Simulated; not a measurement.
System: a (110) slab cut from ZrO₂ (Fm-3m), ended by ZrO₂ planes, 24 atoms in the cell, the slab at its places in the relaxed adsorbed structure.

```
Zr O
1.0
     7.19490    0.00000    0.00000
     0.00000    5.08756    0.00000
     0.00000    0.00000   23.39618
Zr O
8 16
Direct
  0.25000 0.50000 0.34194
  0.75000 0.50000 0.34194
  0.50000 0.00000 0.41882
  0.00000 0.00000 0.41882
  0.74951 0.50008 0.50427
  0.25049 0.50010 0.50427
  0.00001 0.00160 0.56457
  0.50000 0.99863 0.56547
  0.50000 0.75000 0.34194
  0.00000 0.75000 0.34194
  0.50000 0.25000 0.34194
  0.00000 0.25000 0.34194
  0.75000 0.25000 0.41882
  0.25000 0.25000 0.41882
  0.75000 0.75000 0.41882
  0.25000 0.75000 0.41882
  0.00002 0.74799 0.49735
  0.49999 0.74688 0.49735
  0.00000 0.25243 0.49694
  0.50000 0.25173 0.49770
  0.24769 0.24246 0.57568
  0.75231 0.24245 0.57570
  0.25006 0.75873 0.57569
  0.74995 0.75873 0.57569
```

Level of theory: DFT PBE+D3(BJ), scalar-relativistic, plane waves, PAW, no spin polarisation, 2×3×1 k mesh, 420 eV cutoff.

What does the potential across the slab give for the band edges against vacuum?

From the vacuum level at the right face the ionisation potential is 4.07 eV and the electron affinity 2.34 eV; at the left face they are 3.56 and 1.83 eV. The slab's gap, their difference before rounding, is 1.73 eV. The vacuum level is 0.51 eV higher at the right than at the left, so the slab carries a dipole along its normal; the ramp in the vacuum, at or near the edge of the plot, is the dipole correction that keeps each side flat. The outermost atoms are 5.5 Å apart, which leaves 17.9 Å of vacuum in a cell 23.4 Å high.

The atoms aren't at rest in this cell (largest force 4.4 eV/Å), so the relaxed material can differ.

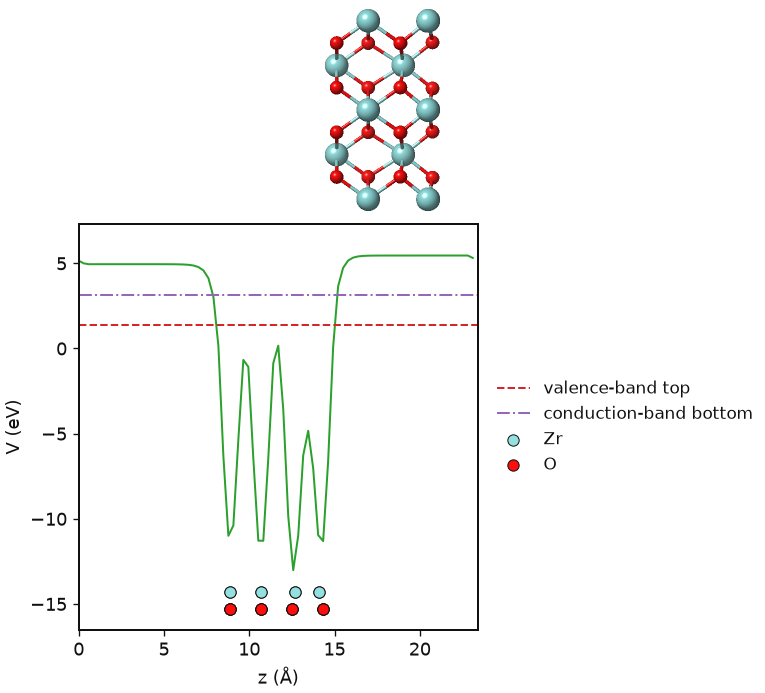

Plane-averaged electrostatic potential energy of an electron across the slab; circles at the bottom mark the heights of the atoms. The structure is drawn too.

Time and hardware: the PBE+D3(BJ) single point behind this (24 atoms in its input) took 7.6 s (wall time) on 4 threads of AMD EPYC 9R45 (Zen 5), with a peak memory of 1.9 GiB. Command: `dft run input.yaml --threads 4 --pin off --max-ram 10240MiB --backend cpu --events-out ev --progress --plain --runs-dir out`. The host was shared, and the program was a development build.
